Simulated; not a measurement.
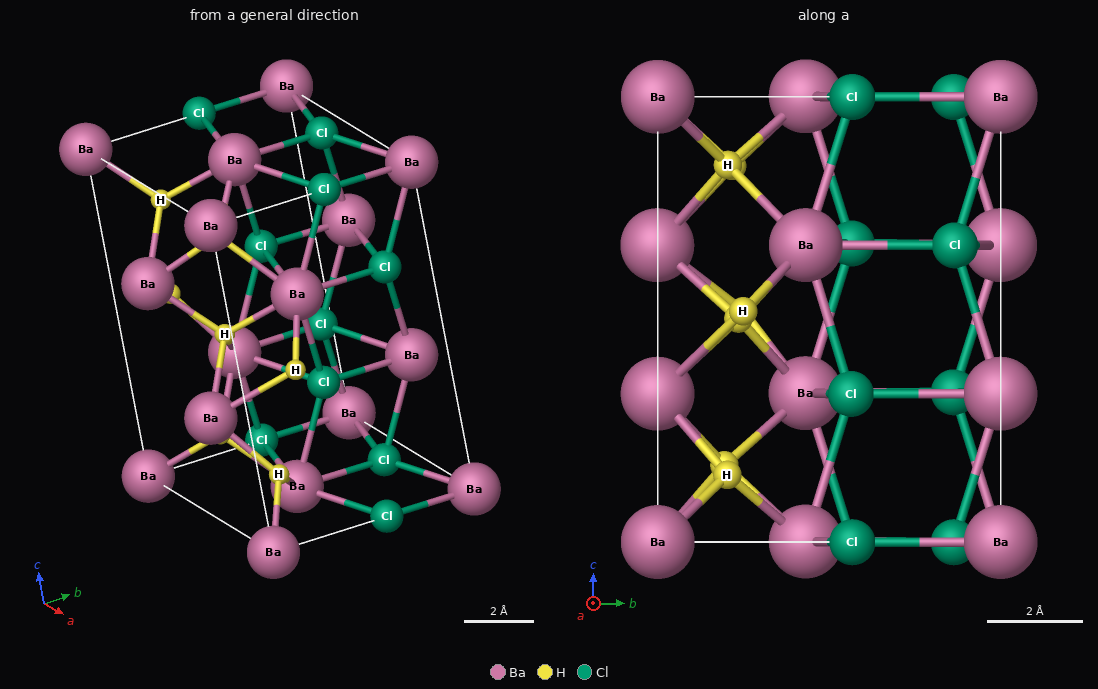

Ball-and-stick representation of a periodic structure, projected from a general direction and along the a axis. The lines enclose the unit cell; boundary atoms appear with their images. A few atoms beyond the faces are included.

Lattice: a = 6.255 Å, b = 7.226 Å, c = 9.889 Å, α = 90.00°, β = 108.43°, γ = 90.00°.

Bonds are drawn for Ba–Cl up to 3.94 Å, Ba–H up to 3.26 Å (cut-off distances).

The composition is BaHCl.

Q: What is H bonded to?

A: Four Ba in a distorted tetrahedral arrangement at about 2.5 to 3.0 Å.

Q: Describe the bonded network.

A: The bonds build a three-dimensional framework.

Q: Which ideal structure underlies this cell?

A: It is a distorted form of a primitive tetragonal structure, space group P4/nmm (No. 129) within 0.60 Å: PbFCl type.

The structure was taken from a structure as deposited in the Crystallography Open Database. The cell is a frame of a molecular-dynamics run on it. A calculation with the program used it as input.
